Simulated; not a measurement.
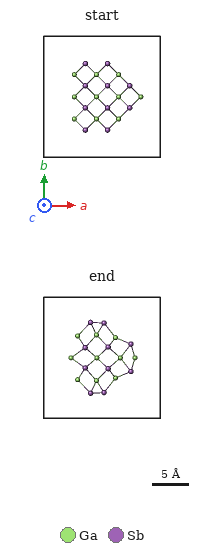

The structure of a wire of composition GaSb before (top) and after (bottom) a relaxation, at one scale.

A ball-and-stick model of the cell of the calculation, with the vacuum cut short, seen along the c axis.

Case: wire along [0 0 1], 20 atoms a period.

Level of theory: DFT PBE, scalar-relativistic, plane waves, PAW. (plane-wave cutoff 420 eV; k-point mesh 1 × 1 × 9; occupations gaussian; smearing width 0.05 eV; collinear spin; cell relaxed at fixed a, b, alpha, beta, gamma; force threshold 0.02 eV/Å; at most 45 steps)

Describe what moved and what it gained.

The run was cut off at its time limit before the relaxation converged, so the last structure is only a point on the way. The largest moves relative to the structure's centre, 0.90 Å, are those of Sb atoms. Largest moves by element: Sb 0.90 Å, Ga 0.82 Å. Along the periodic axis the drawn cell goes c 6.214 → 5.993 Å (−3.5 %). Some distances before and after: Sb–Sb 4.394 → 2.807 Å, Ga–Sb 2.691 → 2.788 Å, Ga–Sb 2.691 → 2.762 Å, Ga–Sb 2.691 → 2.637 Å. New near contacts form: Sb–Sb (4.39 → 2.81 Å). Among the angles between lasting bonds that change: Sb–Ga–Sb 109.5° → 155.6°, Ga–Sb–Ga 109.5° → 84.7°, Ga–Sb–Ga 109.5° → 86.0°. After 6 geometry steps the energy has fallen by 4.763 eV per cell of the calculation. Largest force component: 0.58 eV/Å at the start, 0.69 eV/Å at the end. The program noted that the starting moments weren't kept.

Run time: the PBE cell relaxation behind this (20 atoms in its input) was stopped at its time limit after 45 min of wall time on 4 threads of Arm Neoverse V2, with a peak memory of 7.5 GiB. Command: `dft run input.yaml --threads 4 --pin off --max-ram 11264MiB --backend cpu --events-out ev --progress --plain --runs-dir out`. The host was shared, and the program was a development build.
